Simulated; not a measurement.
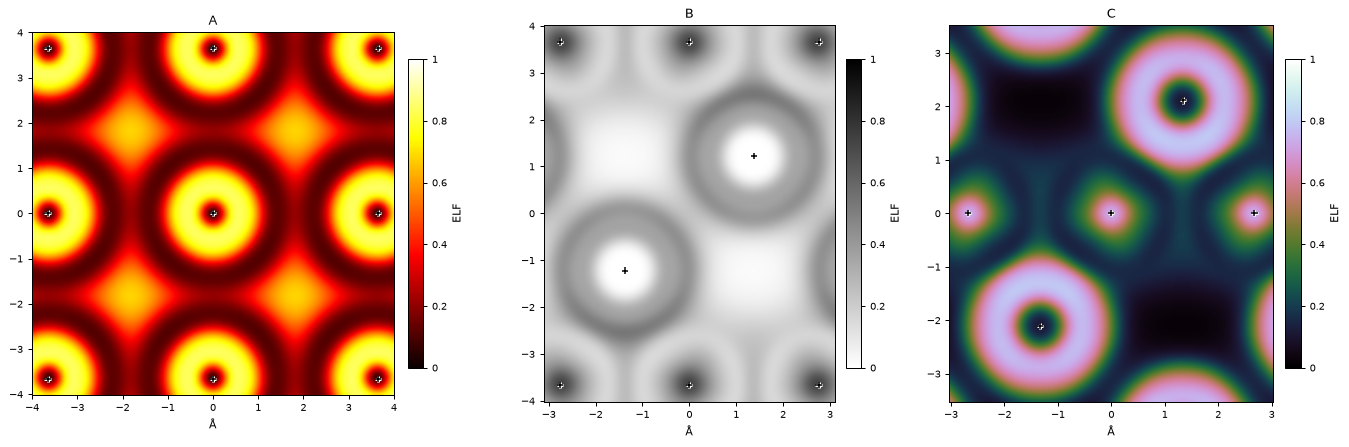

The ELF of 3 systems, each on a plane through atoms (crosses mark nuclei in the plane).

Computed with DFT, PBE, PAW with the program's default frozen-core files, scalar-relativistic.

System 1: NiSe, the (110) plane of the conventional cell. Space group P6₃/mmc; the program warned that a starting moment wasn't kept; spin-polarised, but the moments vanished.

```
CELL_PARAMETERS angstrom
3.66130 0.00000 0.00000
-1.83065 3.17078 0.00000
0.00000 0.00000 5.35620
ATOMIC_POSITIONS crystal
Ni 0.00000 0.00000 0.00000
Ni 0.00000 0.00000 0.50000
Se 0.33333 0.66667 0.25000
Se 0.66667 0.33333 0.75000
```

System 2: NiSb, the (110) plane of the conventional cell. Space group P6₃/mmc; computed pressure about −13 GPa in this cell; computed without spin polarisation.

```cif
data_structure
_symmetry_space_group_name_H-M 'P 1'
_symmetry_Int_Tables_number 1
_cell_length_a 4.2313
_cell_length_b 4.2313
_cell_length_c 5.5154
_cell_angle_alpha 90.000
_cell_angle_beta 90.000
_cell_angle_gamma 120.000
_cell_volume 85.52
loop_
_atom_site_label
_atom_site_type_symbol
_atom_site_fract_x
_atom_site_fract_y
_atom_site_fract_z
_atom_site_occupancy
Ni1 Ni 0.00000 0.00000 0.00000 1
Ni2 Ni 0.00000 0.00000 0.50000 1
Sb1 Sb 0.33333 0.66667 0.25000 1
Sb2 Sb 0.66667 0.33333 0.75000 1
```

System 3: Gd, the (010) plane of the calculation cell. Space group Fm-3m; a structure from a database of computed crystals, not necessarily the ambient phase; spin-polarised.

```cif
data_structure
_symmetry_space_group_name_H-M 'P 1'
_symmetry_Int_Tables_number 1
_cell_length_a 3.6569
_cell_length_b 5.1716
_cell_length_c 7.3138
_cell_angle_alpha 90.000
_cell_angle_beta 90.000
_cell_angle_gamma 90.000
_cell_volume 138.32
loop_
_atom_site_label
_atom_site_type_symbol
_atom_site_fract_x
_atom_site_fract_y
_atom_site_fract_z
_atom_site_occupancy
Gd1 Gd 0.00000 0.00000 0.00000 1
Gd2 Gd 0.00000 0.00000 0.50000 1
Gd3 Gd 0.50000 0.50000 0.25000 1
Gd4 Gd 0.50000 0.50000 0.75000 1
```

Question: Match each panel to its system.

Answer: Panel A is system 3, Gd: the plane holds Gd. Gd–Gd (3.66 Å): the ELF is about 0.20 at the midpoint (no shared electron pair shows on this line). Panel B is system 2, NiSb: the plane holds Ni and Sb. Ni–Ni (2.76 Å): the ELF is about 0.25 at the midpoint: no shared electron pair shows on this line. Panel C is system 1, NiSe: the plane holds Ni and Se. Ni–Se (2.50 Å): the ELF is about 0.45 at the midpoint.

Time and hardware: 3 timed runs behind this (inputs of 4 atoms) took 8.5 to 74 s of wall time each, on 2 threads of Arm Neoverse V1 or Arm Neoverse V2. Launch command: `dft run input.yaml --threads 2 --pin off --max-ram 6144MiB --backend cpu --events-out ev --progress --plain --runs-dir out`. The hosts were shared, so the times are rough. The program was a development build.
